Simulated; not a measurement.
**Si: density, localisation and related maps**

```
Si
1.0
     6.69117    6.69117    0.00000
    -6.69117    6.69117    0.00000
     0.00000    0.00000    3.86084
Si
16
Cartesian
  -2.1505 4.5407 1.7872
  1.1951 1.1951 3.7176
  1.1951 7.8863 3.7952
  4.5407 4.5407 1.8648
  -1.1951 5.4961 3.7952
  2.1505 2.1505 1.8648
  2.1505 8.8416 1.7872
  5.4961 5.4961 3.7176
  -4.5407 4.5407 1.6088
  -1.1951 1.1951 3.5392
  -1.1951 7.8863 0.5304
  2.1505 4.5407 2.4608
  -5.4961 5.4961 3.5392
  -2.1505 2.1505 1.6088
  -2.1505 8.8416 2.4608
  1.1951 5.4961 0.5304
```

Space group Amm2; a point of a scan over the structure, not its minimum; a cell that goes back to a database of computed crystals (as listed there, or changed since), not necessarily the ambient phase; not relaxed (largest force 1.2 eV/Å); PAW files of the earlier set (soft_1).

These are results of an electronic-structure code, DFT PBE, scalar-relativistic, plane waves, PAW, not measurements.

In a PAW calculation such maps are meaningful between the atoms, not at the nuclei.

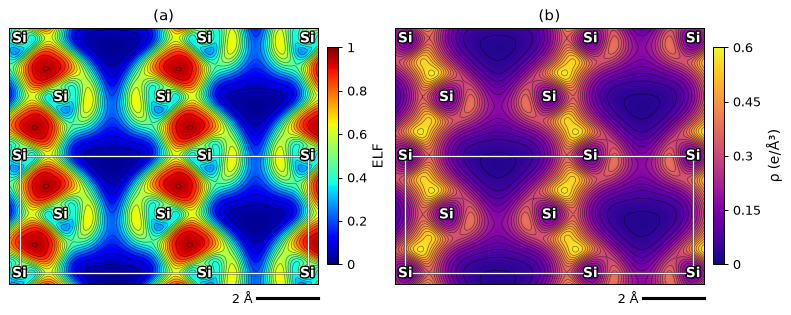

Figure 1. (a) electron localisation function; (b) valence charge density (pseudo) on the (100) plane of the conventional cell.

Q: Interpret the plot.

A:
- Atoms in the plane: Si.
- Si–Si (2.36 Å): ρ is about 0.56 e/Å³ halfway; the ELF peaks at about 0.95 between the atoms.
- Between the atoms the lowest density in this plane is 0.02 e/Å³.

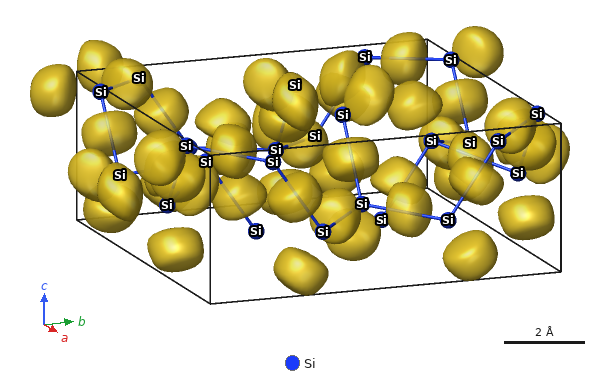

Figure 2. Isosurface of the electron localisation function at 0.8 (yellow), seen slightly off an axis. Only the valence region is drawn (cores and ρ < 0.01 e/Å³ removed). Sticks mark near contacts.

Q: Describe the localisation domains.

A: At this value the surface marks out 32 regions between bonded Si–Si atoms, counted in one cell of 16 atoms. Regions shared between cells count once. Along the contacts the grid gives the following. Si–Si (2.29 Å): the ELF peaks at about 0.95 between the atoms.

Q: Does the calculation make it a metal, or give it a gap?

A: It is metallic or semimetallic at this level of theory: no gap opens.

Cost: the PBE single point behind this (8 atoms in its input) took 43 s on 2 threads of Arm Neoverse N1, with a peak memory of 0.56 GiB. The command was `dft run input.yaml --threads 2 --pin off --max-ram 4096MiB --backend cpu --events-out ev --progress --plain --runs-dir out`. The host was shared, so the time is rough. The program was a development build.
